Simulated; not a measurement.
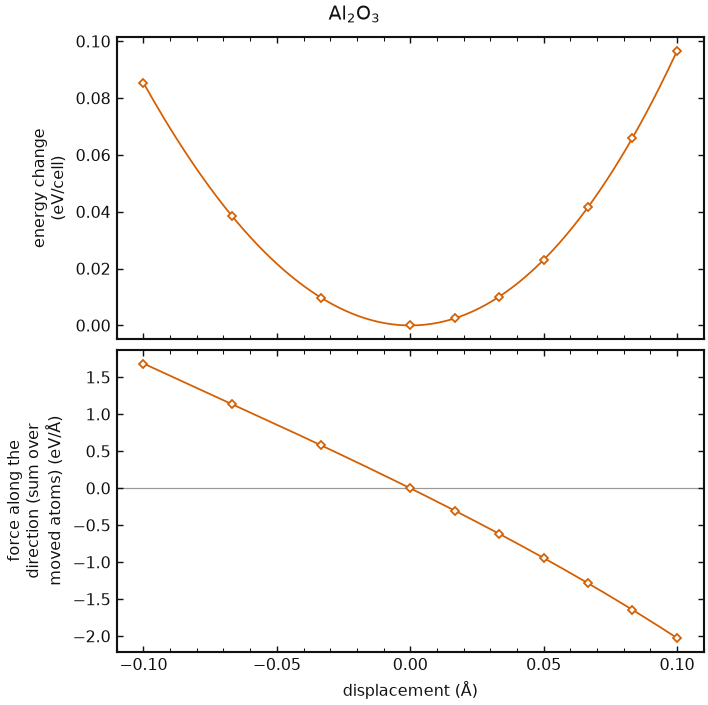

The plot gives the computed energy change and force along the direction (sum over moved atoms) against displacement for Al₂O₃, space group R-3c (No. 167).

The given structure:
```
CELL_PARAMETERS angstrom
2.40435 1.38815 4.37448
-2.40435 1.38815 4.37448
0.00000 -2.77631 4.37448
ATOMIC_POSITIONS crystal
Al 0.85215 0.85215 0.85215
Al 0.64785 0.64785 0.64785
Al 0.14785 0.14785 0.14785
Al 0.35215 0.35215 0.35215
O 0.05618 0.44382 0.75000
O 0.75000 0.05618 0.44382
O 0.44382 0.75000 0.05618
O 0.94382 0.55618 0.25000
O 0.25000 0.94382 0.55618
O 0.55618 0.25000 0.94382
```

Method: one atom of a crystal moved along a line, all else fixed, by plane-wave density functional theory with PAW datasets, free energies less that of the undisturbed cell; scalar-relativistic. Level: PBE, no spin polarisation.

- wave cutoff: 420 eV
- k mesh: 6×6×6
- occupations: Gaussian
- smearing width: 0.05 eV
- k shift: (0, 0, 0) (mesh steps)
- start: relaxed
- moved atom: 1
- direction: (0.4973, −0.7407, 0.4518) (Cartesian unit vector)

### Is the starting structure at a minimum along this coordinate?

Yes: the energy rises on both sides of the starting structure, which is therefore a minimum along this path.

### How does the force along the direction (sum over moved atoms) vary with displacement?

It falls from 1.69 eV/Å at displacement −0.1000 Å to −2.02 eV/Å at 0.1000 Å, and changes sign near 0.000 Å.

### What does the calculation give for the harmonic force constant k (E = k x²/2 near the start)?

17.8 eV/Å².

Cost: 10 of the runs behind this (PBE single point; inputs of 10 atoms) needed 2.5 to 8.7 s of wall time each (median 7.3 s), on 2 threads of Arm Neoverse V2 or Intel Xeon 6975P-C (Granite Rapids). Launch command: `dft run input.yaml --threads 2 --pin off --max-ram 5120MiB --backend cpu --events-out ev --progress --plain --runs-dir out`. The hosts were shared, so the times are rough. The program was a development build.
